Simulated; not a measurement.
Start from this file.

```xyz
16
Lattice="2.7806 -4.8161 0.0000 0.0000 0.0000 -4.3665 13.5379 7.8161 0.0000" Properties=species:S:1:pos:R:3 pbc="T T T"
Cu   10.1533    4.3621   -1.0916
Cu    7.3728   -0.4540   -1.0916
Cu   12.9339    1.0459   -3.2749
Cu    7.3728    1.0459   -3.2749
Cu    6.0738   -1.2039   -3.2749
Cu    8.8544    3.6122   -3.2749
Cu   11.6349    1.7959   -1.0916
Cu    6.0738    1.7959   -1.0916
Cu    4.7748   -0.4540   -1.0916
Cu   10.3360   -0.4540   -1.0916
Cu    4.7748    1.0459   -3.2749
Cu   10.3360    1.0459   -3.2749
Sn   11.6349    3.5067   -3.2749
Sn    6.0738    3.5067   -3.2749
Sn    3.2932    1.9013   -1.0916
Sn    8.8544    1.9013   -1.0916
```

Q: Summarise the structure in words.

A: Chemical formula Cu₃Sn. It has 16 atoms to the cell (12 Cu, 4 Sn).

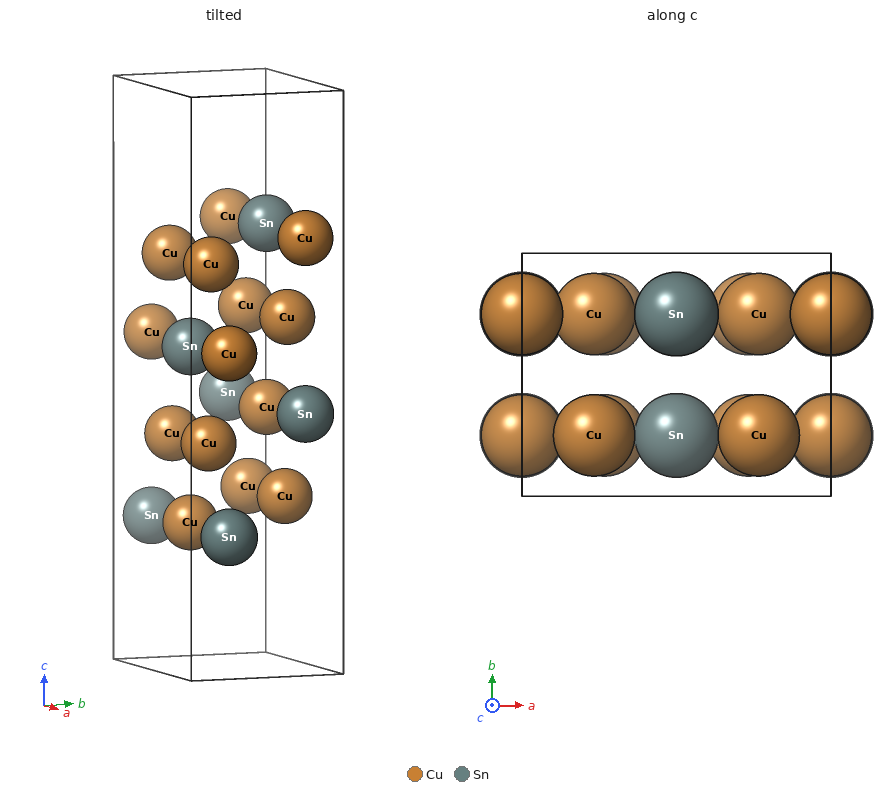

View slightly off an axis and along the c axis, drawn as a spheres-only model. The parallelepiped is the simulation cell.

Starting structure: a structure listed in the Materials Project. The crystal was then opened or pressed together across a cut. The program was used for an electronic-structure calculation on it.

Run time: the PBE single point behind this (16 atoms in its input) took 2.4 min (wall time) on 2 threads of Arm Neoverse V2, with a peak memory of 2.6 GiB. Launch command: `dft run input.yaml --threads 2 --pin off --max-ram 5120MiB --backend cpu --events-out ev --progress --plain --runs-dir out`. The host was shared, and the program was a development build.
